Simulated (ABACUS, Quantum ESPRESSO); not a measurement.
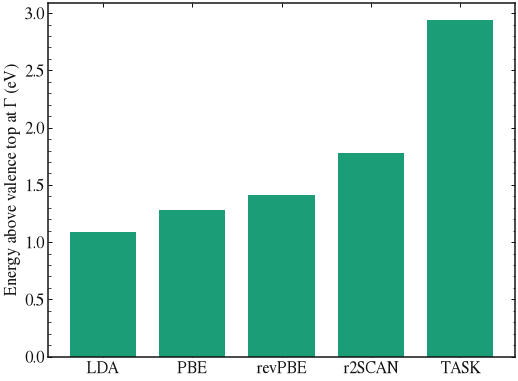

Lowest conduction level at Γ, counted from the valence-band top at Γ, by several methods on one cell of zincblende CuI, space group F-43m (No. 216), 2 atoms in the primitive cell; cubic a = 5.939 Å. All runs are without spin-orbit coupling and carry no moments.

> How do the methods rank at Γ?

From low to high: LDA 1.09, PBE 1.28, revPBE 1.41, r2SCAN 1.78, TASK 2.94 eV.

| method | program | Γ (eV) |
| --- | --- | --- |
| LDA | Quantum ESPRESSO | 1.09 |
| PBE | ABACUS | 1.28 |
| revPBE | ABACUS | 1.41 |
| r2SCAN | ABACUS | 1.78 |
| TASK | ABACUS | 2.94 |

Settings. LDA: GBRV 1.5 LDA, 8×8×8 k mesh, 762 eV cutoff, Fermi-Dirac smearing of 0.05 eV (Quantum ESPRESSO 7.5). PBE: GBRV ultrasoft 1.5 PBE, 6×6×6 k mesh, 544 eV cutoff, Fermi-Dirac smearing of 0.05 eV (ABACUS 3.10.1). revPBE: unnamed-code NC PBE, 6×6×6 k mesh, 1252 eV cutoff, Fermi-Dirac smearing of 0.05 eV (ABACUS). r2SCAN: SG15 ONCV 1.2 PBE, 5×5×5 k mesh, 1442 eV cutoff, Fermi-Dirac smearing of 0.05 eV (ABACUS 3.10.1). TASK: SG15 ONCV 1.2 PBE, 5×5×5 k mesh, 1442 eV cutoff, Fermi-Dirac smearing of 0.05 eV (ABACUS 3.10.1).

These are five of the 11 methods that were run on this cell. The runs come from different programs and meshes, which adds differences of its own. Spin-orbit coupling is left out, which matters for I. LDA, GGA and most meta-GGA functionals understate gaps. revPBE, r2SCAN and TASK: the potentials were made for another functional.

Wall-clock times with 2 atoms in the input: LDA single point in Quantum ESPRESSO, 38 s on 2 MPI ranks. The hosts were shared with other jobs, which can slow a run.
